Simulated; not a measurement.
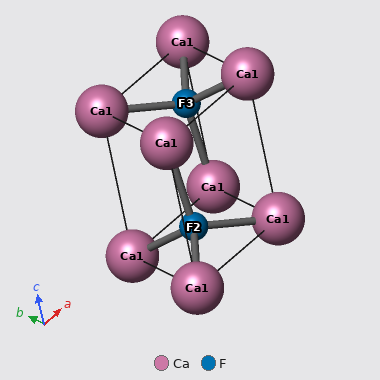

The system is CaF2 (Fm-3m, No. 225; 3 atoms in the cell); the picture shows the reference structure. The cell is strained homogeneously, by one strain along x and y and another along z, with fractional coordinates fixed (x, y and z along the cube axes). First axis: strain along x and y. Second axis: strain along z. Grid: 5 × 5 points. Points are written as (first, second). Energies are in meV/atom, from the lowest grid point. The reference cell is the one listed in the database, not relaxed at this level. Theory: DFT LDA, scalar-relativistic, plane waves, PAW. Settings: cutoff 420 eV, k-mesh 8×8×8, gaussian smearing 0.05 eV, no spin polarisation.

Its coordinates:

```yaml
crystal:
  lattice:
    - [0.00000, 2.73125, 2.73125]
    - [2.73125, 0.00000, 2.73125]
    - [2.73125, 2.73125, 0.00000]
  atoms:
    - { symbol: Ca, position: [0.00000, 0.00000, 0.00000] }
    - { symbol: F, position: [0.25000, 0.25000, 0.25000] }
    - { symbol: F, position: [0.75000, 0.75000, 0.75000] }
```

Range: strain along x and y from −8 to 8 %; strain along z from −8 to 8 %.

Question: Predict the map.

Answer: The lowest grid point is at (−4 %, 0 %). The bottom of the well lies between grid points, at about (−2 %, −2 %), about 5.5 meV/atom lower on the interpolated surface. It is the only kind of minimum in the scanned range. The highest grid point, (8 %, 8 %), lies 284 meV/atom above the lowest. Round the minimum the valley is somewhat tilted: raising strain along x and y shifts the best value of strain along z downwards (coupling k₁₂/√(k₁₁k₂₂) about 0.4). The gap on the k-mesh is 7.3 eV at the lowest point and runs from 5.5 to 8.5 eV over the map.

```csv
"strain along z ↓, strain along x and y →",−8,−4,0,4,8
8,84,61,96,174,284
4,57,20,47,121,229
0,53,0,16,83,187
−4,78,3,5,62,160
−8,135,34,18,63,154
```

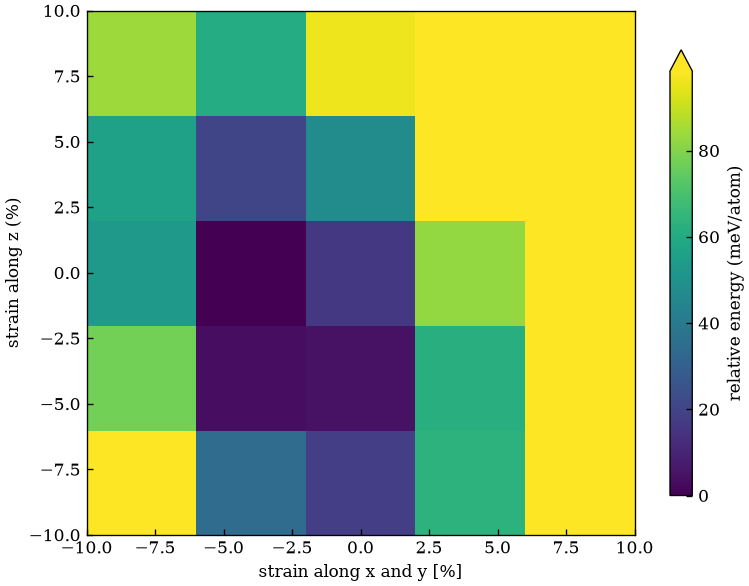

In the figure: one coloured cell a grid point, one colour for all values above the top of the scale.
